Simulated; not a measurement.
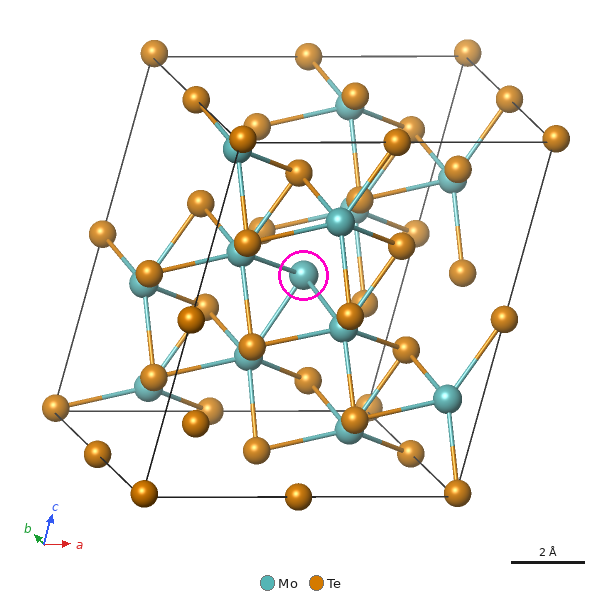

A ball-and-stick rendering, viewed from a general direction. One supercell is framed, with atoms on its boundary repeated. The host is Te₂Mo, in a cell of 36 sites, and the cell is neutral. A ring marks the defect's site.

> Identify the point defect.

Molybdenum on a tellurium site (an antisite). It is bonded to three Mo in a trigonal pyramidal arrangement at about 2.7 to 2.8 Å.

The structure was taken from a structure listed in the Materials Project, repeated into a supercell with a point defect put in. Earlier steps of the study, as a rule a relaxation of our own, may have changed the cell and positions, so they can lie some per cent off the listed ones. It was set up as input for a calculation with the program.

A run of the PBE+D3(BJ) relaxation behind this was stopped at its time limit after 35 min of wall time on 4 threads of Arm Neoverse V2. Shared machine; development build.
